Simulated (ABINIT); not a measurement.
SnSe2: geometry relaxation (part 1 of 3)

The run: geometry relaxation of SnSe2 (P-3m1, 3 atoms in the cell). Method and program: Kohn-Sham DFT of a periodic cell, PBE, PseudoDojo NC SR PBE v0.4.1 standard (ABINIT 10.8.3).

The structure derives from an entry of the Crystallography Open Database. The run did not end well.

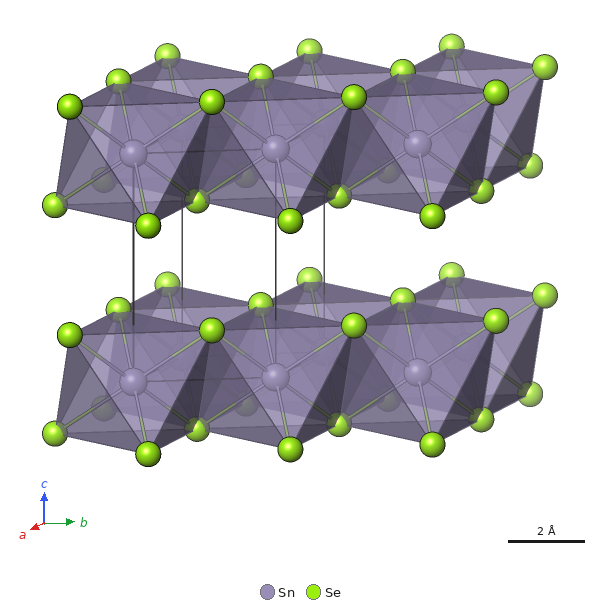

The structure as given in the input (polyhedral view of the cell of the calculation, repeated 1 × 2 × 1, seen slightly off an axis; polyhedra are completed across the faces of the cell).

## The input
```
# Pseudopotentials
pp_dirpath "./"
pseudos "Sn.upf, Se.upf"

# Structure
acell 7.2017462609 7.2017462609 11.5953595007
rprim
     1.0000000000     0.0000000000     0.0000000000
    -0.5000000000     0.8660254038     0.0000000000
     0.0000000000     0.0000000000     1.0000000000
ntypat 2
znucl 50 34
natom 3
typat 1 2 2
chkprim 0
chksymtnons 0
tolsym 1.0e-6
xred
            0.0            0.0            0.0
            2/3            1/3   0.7510000000
            1/3            2/3   0.2490000000

# Plane-wave basis
ecut 43.0
ecutsm 0.5

# k points
kptopt 1
ngkpt 6 6 4
nshiftk 1
shiftk 0.0 0.0 0.0

# Exchange and correlation
ixc 11

# Bands and occupations
nband 28
occopt 3
tsmear 0.05 eV

# SCF cycle
nstep 80
tolvrs 1.0e-12

# Output
iomode 3
prteig 0
prtebands 0
prtwf 0
prtden 0

# Relaxation
ionmov 2
optcell 2
ntime 50
tolmxf 2.0e-5
dilatmx 1.08
```

Hardware: 1 thread of Arm Neoverse V1, 24 GiB of memory available, shared host.

Run as:
```bash
abinit run.abi > log 2>&1
```

## What the program printed
```
.Version 10.8.3 of ABINIT
 Symmetries : space group P-3 m 1 (#164); Bravais hP (primitive hexag.)
================================================================================
 Values of the parameters that define the memory need of the present run
     intxc =       0    ionmov =       2      iscf =       7    lmnmax =       6
     lnmax =       6     mgfft =      75  mpssoang =       3    mqgrid =    3697
     natom =       3  nloc_mem =       1    nspden =       1   nspinor =       1
    nsppol =       1      nsym =      12    n1xccc =    2501    ntypat =       2
    occopt =       3   xclevel =       2
       mpw =        8862          nfft =      172800          nkpt =          24
================================================================================
================================================================================

--------------------------------------------------------------------------------
------------- Echo of variables that govern the present computation ------------
--------------------------------------------------------------------------------
 -outvars: echo values of preprocessed input variables --------
            acell      7.2017462609E+00  7.2017462609E+00  1.1595359501E+01 Bohr
              amu      1.18710000E+02  7.89600000E+01
          chkprim           0
      chksymtnons           0
          dilatmx      1.08000000E+00
             ecut      4.30000000E+01 Hartree
           ecutsm      5.00000000E-01 Hartree
           ionmov           2
              ixc          11
         kptrlatt        6    0    0      0    6    0      0    0    4
          kptrlen      4.32104776E+01
            natom           3
            nband          28
            ngfft          48      48      75
             nkpt          24
            nstep          80
             nsym          12
            ntime          50
           ntypat           2
           occopt           3
          optcell           2
           prtden           0
        prtebands           0
           prteig           0
            prtwf           0
            rprim      1.0000000000E+00  0.0000000000E+00  0.0000000000E+00
                      -5.0000000000E-01  8.6602540380E-01  0.0000000000E+00
                       0.0000000000E+00  0.0000000000E+00  1.0000000000E+00
          spgroup         164
           tolmxf      2.00000000E-05
           tolsym      1.00000000E-06
           tolvrs      1.00000000E-12
           tsmear      1.83746611E-03 Hartree
            typat      1  2  2
           xangst      0.0000000000E+00  0.0000000000E+00  0.0000000000E+00
                       1.9054999987E+00  1.1001409372E+00  4.6081359969E+00
                      -7.0517665732E-17  2.2002818744E+00  1.5278639990E+00
            xcart      0.0000000000E+00  0.0000000000E+00  0.0000000000E+00
                       3.6008731304E+00  2.0789650712E+00  8.7081149850E+00
                      -1.3325907527E-16  4.1579301424E+00  2.8872445157E+00
             xred      0.0000000000E+00  0.0000000000E+00  0.0000000000E+00
                       6.6666666667E-01  3.3333333333E-01  7.5100000000E-01
                       3.3333333333E-01  6.6666666667E-01  2.4900000000E-01
            znucl       50.00000   34.00000

================================================================================

 chkinp: Checking input parameters for consistency.

================================================================================
== DATASET  1 ==================================================================

--- !DatasetInfo
iteration_state: {dtset: 1, }
dimensions: {natom: 3, nkpt: 24, mband: 28, nsppol: 1, nspinor: 1, nspden: 1, mpw: 8862, }
cutoff_energies: {ecut:  43.0, pawecutdg:  -1.0, }
electrons: {nelect:   4.60000000E+01, charge:   0.00000000E+00, occopt:   3.00000000E+00, tsmear:   1.83746611E-03, }
meta: {optdriver: 0, ionmov: 2, optcell: 2, iscf: 7, paral_kgb: 0, }
...

 Exchange-correlation functional for the present dataset will be:
  GGA: Perdew-Burke-Ernzerhof functional - ixc=11
  J.P.Perdew, K.Burke, M.Ernzerhof, PRL 77, 3865 (1996)

 Real(R)+Recip(G) space primitive vectors, cartesian coordinates (Bohr,Bohr^-1):
 R(1)=  7.2017463  0.0000000  0.0000000  G(1)=  0.1388552  0.0801681  0.0000000
 R(2)= -3.6008731  6.2368952  0.0000000  G(2)=  0.0000000  0.1603362  0.0000000
 R(3)=  0.0000000  0.0000000 11.5953595  G(3)=  0.0000000  0.0000000  0.0862414
 Unit cell volume ucvol=  5.2082339E+02 bohr^3
 Angles (23,13,12)=  9.00000000E+01  9.00000000E+01  1.20000000E+02 degrees

 getcut: wavevector=  0.0000  0.0000  0.0000  ngfft=  48  48  75
         ecut(hartree)=     50.155   => boxcut(ratio)=   2.00182

--- Pseudopotential description ------------------------------------------------
- pspini: atom type   1  psp file is ./Sn.upf
  50.00000  14.00000  171031                  znucl, zion, pspdat
12 -101130 2 -1 1628                          pspcod,pspxc,lmax,lloc,mmax
     nproj     2     2     2

- pspini: atom type   2  psp file is ./Se.upf
  34.00000  16.00000  171031                  znucl, zion, pspdat
12 -101130 2 -1 1214                          pspcod,pspxc,lmax,lloc,mmax
     nproj     2     2     2

   4.21900967E+03                                ecore*ucvol(ha*bohr**3)
--------------------------------------------------------------------------------

================================================================================

=== [ionmov= 2] Broyden-Fletcher-Goldfarb-Shanno method (forces)
================================================================================

--- Iteration: ( 1/50) Internal Cycle: (1/1)
--------------------------------------------------------------------------------

---SELF-CONSISTENT-FIELD CONVERGENCE--------------------------------------------

--- !BeginCycle
iteration_state: {dtset: 1, itime: 1, icycle: 1, }
solver: {iscf: 7, nstep: 80, nline: 4, wfoptalg: 0, }
tolerances: {tolvrs: 1.00E-12, }
...

     iter   Etot(hartree)      deltaE(h)  residm     vres2
 ETOT  1  -319.11443292859    -3.191E+02 1.222E+00 5.631E+01
 ETOT  2  -321.30760361426    -2.193E+00 5.641E-02 4.450E+01
 ETOT  3  -321.31082241710    -3.219E-03 2.127E-02 8.443E+00
 ETOT  4  -321.31137674350    -5.543E-04 3.218E-03 2.128E+00
 ETOT  5  -321.31153201079    -1.553E-04 1.253E-03 3.623E-02
 ETOT  6  -321.31153307606    -1.065E-06 4.093E-04 4.960E-03
 ETOT  7  -321.31153343637    -3.603E-07 2.364E-04 2.345E-04
 ETOT  8  -321.31153344536    -8.994E-09 2.952E-04 5.730E-05
 ETOT  9  -321.31153344714    -1.781E-09 2.515E-04 3.585E-07
 ETOT 10  -321.31153344714    -2.842E-13 3.032E-04 1.533E-08
 ETOT 11  -321.31153344715    -9.209E-12 2.461E-04 4.186E-10
 ETOT 12  -321.31153344715     1.478E-12 2.809E-04 5.322E-11
 ETOT 13  -321.31153344716    -1.006E-11 2.153E-04 2.900E-12
 ETOT 14  -321.31153344716     4.491E-12 2.324E-04 1.421E-13

 At SCF step   14       vres2   =  1.42E-13 < tolvrs=  1.00E-12 =>converged.

 Cartesian components of stress tensor (hartree/bohr^3)
  sigma(1 1)= -1.82491661E-04  sigma(3 2)=  0.00000000E+00
  sigma(2 2)= -1.82491661E-04  sigma(3 1)=  0.00000000E+00
  sigma(3 3)= -2.25400277E-04  sigma(2 1)=  0.00000000E+00

--- !ResultsGS
iteration_state: {dtset: 1, itime: 1, icycle: 1, }
comment   : Summary of ground state results
lattice_vectors:
- [  7.2017463,   0.0000000,   0.0000000, ]
- [ -3.6008731,   6.2368952,   0.0000000, ]
- [  0.0000000,   0.0000000,  11.5953595, ]
lattice_lengths: [   7.20175,    7.20175,   11.59536, ]
lattice_angles: [ 90.000,  90.000, 120.000, ] # degrees, (23, 13, 12)
lattice_volume:   5.2082339E+02
convergence: {deltae:  4.491E-12, res2:  1.421E-13, residm:  2.324E-04, diffor: null, }
etotal    :  -3.21311533E+02
entropy   :   0.00000000E+00
fermie    :   1.53995620E-01
cartesian_stress_tensor: # hartree/bohr^3
- [ -1.82491661E-04,   0.00000000E+00,   0.00000000E+00, ]
- [  0.00000000E+00,  -1.82491661E-04,   0.00000000E+00, ]
- [  0.00000000E+00,   0.00000000E+00,  -2.25400277E-04, ]
pressure_GPa:   5.7899E+00
xred      :
- [  0.0000E+00,   0.0000E+00,   0.0000E+00, Sn]
- [  6.6667E-01,   3.3333E-01,   7.5100E-01, Se]
- [  3.3333E-01,   6.6667E-01,   2.4900E-01, Se]
cartesian_forces: # hartree/bohr
- [  3.98813677E-28,   2.30255184E-28,  -0.00000000E+00, ]
- [ -4.98517096E-28,  -6.33201755E-28,  -1.57375515E-02, ]
- [  9.97034192E-29,   4.02946571E-28,   1.57375515E-02, ]
force_length_stats: {min:   4.60510367E-28, max:   1.57375515E-02, mean:   1.04917010E-02, }
...

 Integrated electronic density in atomic spheres:
 ------------------------------------------------
 Atom  Sphere_radius  Integrated_density
    1        2.00000         10.49292923
    2        2.00000         13.25203442
    3        2.00000         13.25203442

---OUTPUT-----------------------------------------------------------------------

 Cartesian coordinates (xcart) [bohr]
  0.00000000000000E+00  0.00000000000000E+00  0.00000000000000E+00
  3.60087313045000E+00  2.07896507122035E+00  8.70811498502570E+00
 -1.33259075272655E-16  4.15793014244071E+00  2.88724451567430E+00
 Reduced coordinates (xred)
  0.00000000000000E+00  0.00000000000000E+00  0.00000000000000E+00
  6.66666666666667E-01  3.33333333333333E-01  7.51000000000000E-01
  3.33333333333333E-01  6.66666666666667E-01  2.49000000000000E-01
 Cartesian forces (fcart) [Ha/bohr]; max,rms= 1.57376E-02 7.41875E-03 (free atoms)
  3.98813676662232E-28  2.30255183573307E-28 -0.00000000000000E+00
 -4.98517095827790E-28 -6.33201754826594E-28 -1.57375515443426E-02
  9.97034191655581E-29  4.02946571253287E-28  1.57375515443426E-02
 Gradient of E wrt nuclear positions in reduced coordinates (gred)
 -2.87215490469801E-27  2.50787132046362E-43 -0.00000000000000E+00
  3.59019363087252E-27  2.15411617852351E-27  1.82482567817449E-01
 -7.18038726174503E-28 -2.15411617852351E-27 -1.82482567817449E-01
 Scale of Primitive Cell (acell) [bohr]
  7.20174626090000E+00  7.20174626090000E+00  1.15953595007000E+01
 Real space primitive translations (rprimd) [bohr]
  7.20174626090000E+00  0.00000000000000E+00  0.00000000000000E+00
 -3.60087313045000E+00  6.23689521366106E+00  0.00000000000000E+00
  0.00000000000000E+00  0.00000000000000E+00  1.15953595007000E+01
 Unitary Cell Volume (ucvol) [Bohr^3]=  5.20823391543953E+02
 Angles (23,13,12)= [degrees]
  9.00000000000000E+01  9.00000000000000E+01  1.19999999999554E+02
 Lengths [Bohr]
  7.20174626090000E+00  7.20174626099706E+00  1.15953595007000E+01
 Stress tensor in cartesian coordinates (strten) [Ha/bohr^3]
 -1.82491660580823E-04  0.00000000000000E+00  0.00000000000000E+00
  0.00000000000000E+00 -1.82491661133216E-04  0.00000000000000E+00
  0.00000000000000E+00  0.00000000000000E+00 -2.25400277132618E-04
 Total energy (etotal) [Ha]= -3.21311533447157E+02

--- Iteration: ( 2/50) Internal Cycle: (1/1)
--------------------------------------------------------------------------------

---SELF-CONSISTENT-FIELD CONVERGENCE--------------------------------------------

--- !BeginCycle
iteration_state: {dtset: 1, itime: 2, icycle: 1, }
solver: {iscf: 7, nstep: 80, nline: 4, wfoptalg: 0, }
tolerances: {tolvrs: 1.00E-12, }
...

     iter   Etot(hartree)      deltaE(h)  residm     vres2
 ETOT  1  -321.27385541544    -3.213E+02 1.282E-03 1.124E+03
 ETOT  2  -321.31134342695    -3.749E-02 2.641E-04 4.399E+01
 ETOT  3  -321.31291232522    -1.569E-03 7.650E-05 1.766E+01
 ETOT  4  -321.31347705064    -5.647E-04 9.575E-05 8.513E-01
 ETOT  5  -321.31350883529    -3.178E-05 2.901E-05 1.215E-01
 ETOT  6  -321.31351246910    -3.634E-06 2.669E-05 1.934E-03
 ETOT  7  -321.31351252817    -5.907E-08 1.297E-05 1.400E-04
 ETOT  8  -321.31351253197    -3.801E-09 1.365E-05 7.414E-06
 ETOT  9  -321.31351253234    -3.764E-10 6.282E-06 2.720E-07
 ETOT 10  -321.31351253238    -3.968E-11 9.523E-06 1.516E-08
 ETOT 11  -321.31351253237     1.478E-11 3.119E-06 9.348E-10
 ETOT 12  -321.31351253235     1.734E-11 6.404E-06 2.377E-11
 ETOT 13  -321.31351253235     6.821E-13 1.644E-06 3.901E-12
 ETOT 14  -321.31351253237    -1.495E-11 4.191E-06 1.011E-13

 At SCF step   14       vres2   =  1.01E-13 < tolvrs=  1.00E-12 =>converged.

 Cartesian components of stress tensor (hartree/bohr^3)
  sigma(1 1)= -1.26623003E-04  sigma(3 2)=  0.00000000E+00
  sigma(2 2)= -1.26623004E-04  sigma(3 1)=  0.00000000E+00
  sigma(3 3)= -1.60650643E-04  sigma(2 1)=  0.00000000E+00

--- !ResultsGS
iteration_state: {dtset: 1, itime: 2, icycle: 1, }
comment   : Summary of ground state results
lattice_vectors:
- [  7.2411740,   0.0000000,   0.0000000, ]
- [ -3.6205870,   6.2710407,   0.0000000, ]
- [  0.0000000,   0.0000000,  11.6737674, ]
lattice_lengths: [   7.24117,    7.24117,   11.67377, ]
lattice_angles: [ 90.000,  90.000, 120.000, ] # degrees, (23, 13, 12)
lattice_volume:   5.3010224E+02
convergence: {deltae: -1.495E-11, res2:  1.011E-13, residm:  4.191E-06, diffor: null, }
etotal    :  -3.21313513E+02
entropy   :   0.00000000E+00
fermie    :   1.46711146E-01
cartesian_stress_tensor: # hartree/bohr^3
- [ -1.26623003E-04,   0.00000000E+00,   0.00000000E+00, ]
- [  0.00000000E+00,  -1.26623004E-04,   0.00000000E+00, ]
- [  0.00000000E+00,   0.00000000E+00,  -1.60650643E-04, ]
pressure_GPa:   4.0591E+00
xred      :
- [  7.3836E-29,   3.6918E-29,   0.0000E+00, Sn]
- [  6.6667E-01,   3.3333E-01,   7.4964E-01, Se]
- [  3.3333E-01,   6.6667E-01,   2.5036E-01, Se]
cartesian_forces: # hartree/bohr
- [  3.96642160E-28,  -6.87004374E-28,   5.78241159E-19, ]
- [ -1.98321080E-28,  -1.03050656E-27,  -1.05098680E-02, ]
- [ -1.98321080E-28,   1.71751093E-27,   1.05098680E-02, ]
force_length_stats: {min:   5.78241159E-19, max:   1.05098680E-02, mean:   7.00657866E-03, }
...

 Integrated electronic density in atomic spheres:
 ------------------------------------------------
 Atom  Sphere_radius  Integrated_density
    1        2.00000         10.47502142
    2        2.00000         13.24392828
    3        2.00000         13.24392828

---OUTPUT-----------------------------------------------------------------------

 Cartesian coordinates (xcart) [bohr]
  4.00997081769030E-28  2.31515773099444E-28  0.00000000000000E+00
  3.62058700999334E+00  2.09034688488168E+00  8.75115536195480E+00
  1.62070837861597E-16  4.18069376976335E+00  2.92261205609251E+00
 Reduced coordinates (xred)
  7.38364765453075E-29  3.69182382716587E-29  0.00000000000000E+00
  6.66666666666667E-01  3.33333333333333E-01  7.49642771572249E-01
  3.33333333333333E-01  6.66666666666667E-01  2.50357228427751E-01
 Cartesian forces (fcart) [Ha/bohr]; max,rms= 1.05099E-02 4.95440E-03 (free atoms)
  3.96642160065544E-28 -6.87004373645045E-28  5.78241158658936E-19
 -1.98321080032772E-28 -1.03050656046757E-27 -1.05098679954082E-02
 -1.98321080032772E-28  1.71751093411261E-27  1.05098679954082E-02
 Gradient of E wrt nuclear positions in reduced coordinates (gred)
 -2.87215490469801E-27  5.74430980939602E-27 -6.75025279772661E-18
  1.43607745234901E-27  5.74430980939602E-27  1.22689754572775E-01
  1.43607745234901E-27 -1.14886196187920E-26 -1.22689754572775E-01
 Scale of Primitive Cell (acell) [bohr]
  7.24117401998667E+00  7.24117402008426E+00  1.16737674180473E+01
 Real space primitive translations (rprimd) [bohr]
  7.24117401998667E+00  0.00000000000000E+00  0.00000000000000E+00
 -3.62058700999334E+00  6.27104065464503E+00  0.00000000000000E+00
  0.00000000000000E+00  0.00000000000000E+00  1.16737674180473E+01
 Unitary Cell Volume (ucvol) [Bohr^3]=  5.30102237411085E+02
 Angles (23,13,12)= [degrees]
  9.00000000000000E+01  9.00000000000000E+01  1.19999999999554E+02
 Lengths [Bohr]
  7.24117401998667E+00  7.24117402008426E+00  1.16737674180473E+01
 Stress tensor in cartesian coordinates (strten) [Ha/bohr^3]
 -1.26623003417689E-04  0.00000000000000E+00  0.00000000000000E+00
  0.00000000000000E+00 -1.26623003952695E-04  0.00000000000000E+00
  0.00000000000000E+00  0.00000000000000E+00 -1.60650643152726E-04
 Total energy (etotal) [Ha]= -3.21313512532366E+02

 Difference of energy with previous step (new-old):
           Absolute (Ha)=-1.97909E-03
           Relative     =-6.15938E-06

--- Iteration: ( 3/50) Internal Cycle: (1/1)
--------------------------------------------------------------------------------

---SELF-CONSISTENT-FIELD CONVERGENCE--------------------------------------------

--- !BeginCycle
iteration_state: {dtset: 1, itime: 3, icycle: 1, }
solver: {iscf: 7, nstep: 80, nline: 4, wfoptalg: 0, }
tolerances: {tolvrs: 1.00E-12, }
...
```

The PBE cell relaxation behind this (3 atoms in its input) was stopped at its time limit on one thread of Arm Neoverse V1.
